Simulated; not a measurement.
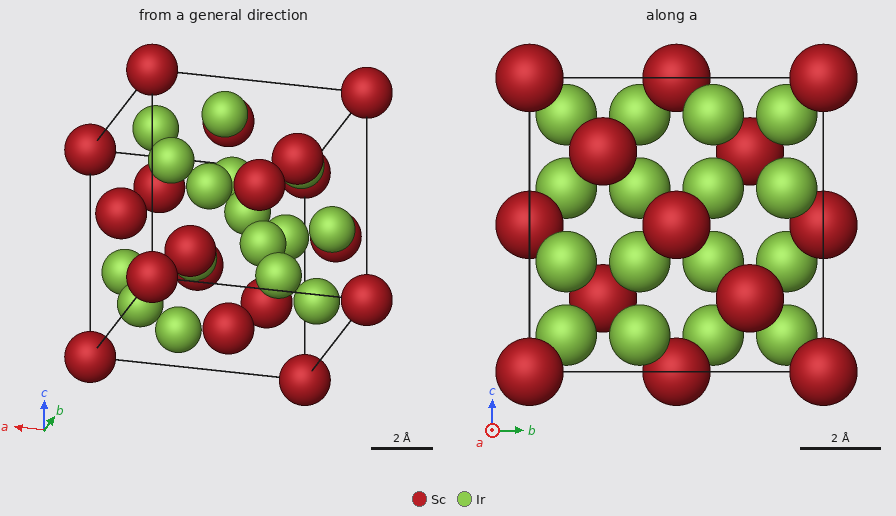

Crystal structure, spheres-only style, seen from a general direction and along the a axis. The conventional unit cell is drawn as a box.

Edges and angles: a = 7.40 Å, b = 7.40 Å, c = 7.40 Å, α = 90.00°, β = 90.00°, γ = 90.00°.

Question: Determine the stoichiometry.

Answer: ScIr2. The cell holds 8 Sc, 16 Ir, counting shared atoms by their share.

Question: Identify the Bravais lattice.

Answer: Face-centred cubic.

Question: Give the space group.

Answer: Fd-3m (No. 227), with Sc on 8a and Ir on 16d.

Question: Name the structure type.

Answer: Cubic Laves phase (C15, MgCu₂ type).

It goes back to a structure based on an entry of the Crystallography Open Database. The cell was then strained or its atoms displaced on purpose. The program was used for an electronic-structure calculation on it.

At this level of theory the cell isn't at rest (stretched, at -7 GPa), so its distances can differ from those at equilibrium, the more so the softer the solid.

Time and hardware: a run of the PBEsol single point behind this (6 atoms in its input) needed 9.3 s on one thread of Arm Neoverse V2, with a peak memory of 0.42 GiB. The host was shared, and the program was a development build.
